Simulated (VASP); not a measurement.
System: fluorite-type BaF2, space group Fm-3m, 3 atoms in the primitive cell; cubic a = 6.200 Å. Starting point: PBE, VASP PAW PBE potentials, release 64 (Ba_sv_GW, F_GW), no spin polarisation, no spin-orbit coupling, 4×4×4 k mesh, 500 eV cutoff, Gaussian smearing of 0.01 eV (VASP 6.6.1). Many-body step: G0W0 with cutoff of the response function 120 eV, frequency points 48, empty bands 263 and GW iterations 1.

In PBE the smallest gap over these k points is 6.83 eV, with direct gaps of 6.92 eV at Γ, 7.48 eV at X and 8.20 eV at (−0.25, 0.25, 0.00).

Q: What does G0W0 give?

A: Over the k points that were corrected, the smallest gap goes from 6.83 eV in PBE ((−0.25, 0.25, 0.00) to Γ) to 9.48 eV in G0W0 ((−0.25, 0.25, 0.00) to Γ), a change of +2.65 eV (+39 %). Counted from the valence top, the lowest empty level moves by +2.65 eV at Γ, +3.00 eV at X and +2.98 eV at (−0.25, 0.25, 0.00); over the 8 points that were corrected the shifts run from +2.65 to +3.33 eV: a spread of 0.68 eV on a mean of 2.97 eV, so one scissor shift doesn't describe this level. The quasiparticle weight (renormalisation factor) lies between 0.77 and 0.88 for the top filled and first empty levels.

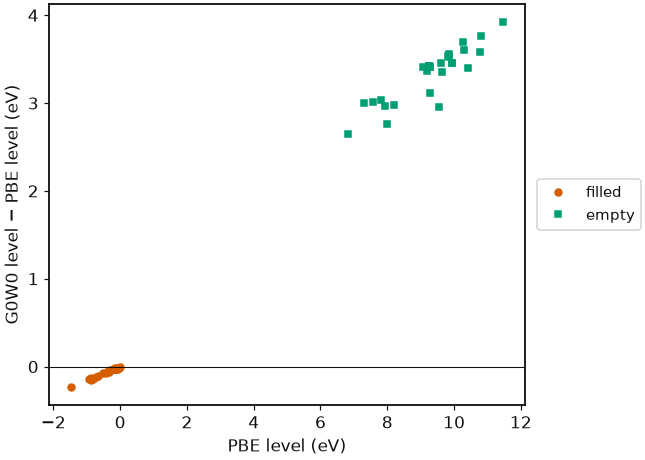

Change of each level from PBE to G0W0 against its PBE energy, both sets counted from their own valence top.

```csv
k point,PBE direct gap (eV),G0W0 direct gap (eV)
Γ,6.92,9.60
X,7.48,10.50
"(−0.25, 0.25, 0.00)",8.20,11.18
```

The k mesh is coarse (spacing up to 0.44 Å⁻¹), so the values aren't converged. Bands, screening cutoff and mesh are small and nothing is extrapolated, so the quasiparticle values aren't converged. Spin-orbit coupling is left out, which matters for Ba.

The VASP run behind this (3 atoms in its input) needed 5.3 min of wall time on one MPI rank of Intel Xeon 6975P-C (Granite Rapids). Launch command: `mpirun -np 1 vasp_std > vasp.out`. The host was shared, so the time is rough.
